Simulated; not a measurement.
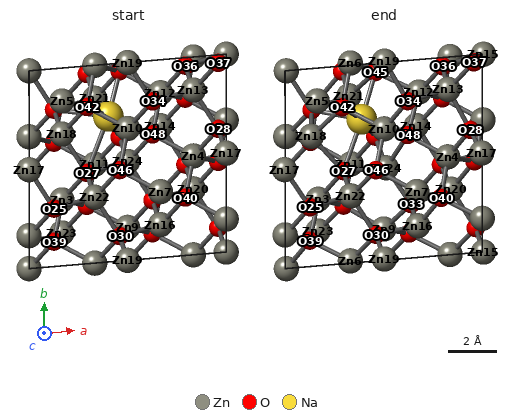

The structure of a defect cell of composition NaZn24O24 before (left) and after (right) a relaxation, at one scale.

The picture is a ball-and-stick view of the cell of the calculation (origin shifted), seen along the c axis.

Case: Na interstitial, charge +0, atoms relaxed at the host's cell.

Method: DFT PBE, scalar-relativistic, plane waves, PAW. Settings: plane-wave cutoff 420 eV; k-point mesh 2 × 2 × 2; occupations gaussian; smearing width 0.01 eV; mesh shifted by (0.5, 0.5, 0.5); collinear spin; atoms relaxed in a fixed cell; force threshold 0.025 eV/Å; at most 45 steps.

> Summarise the run.

After 4 geometry steps the energy has fallen by 1.749 eV per cell of the calculation. The largest force component goes from 2.9 to 0.022 eV/Å. The largest moves, 0.30 Å, are those of Zn atoms. By element the largest moves are Zn 0.30 Å, Na 0.21 Å, O 0.19 Å. The cell doesn't change. Some distances before and after: Na–Zn 2.445 → 2.686 Å, Na–O 2.571 → 2.354 Å, Na–Zn 2.189 → 2.394 Å, O–Zn 2.007 → 2.126 Å. Among the angles between lasting bonds that change: Zn–O–Zn 110.3° → 129.9°, O–Zn–O 108.7° → 97.8°, O–Zn–O 110.3° → 120.7°. The run took 62 s on 4 threads of AMD EPYC 9R45 96-Core Processor (Zen 5), with other jobs on the host, peak memory 3.3 GiB.

Limits of the set-up: the k-point mesh may be coarse for a cell with partly filled bands; the periodic images lie only 8.4 Å apart, so the values are limited by the cell's size.
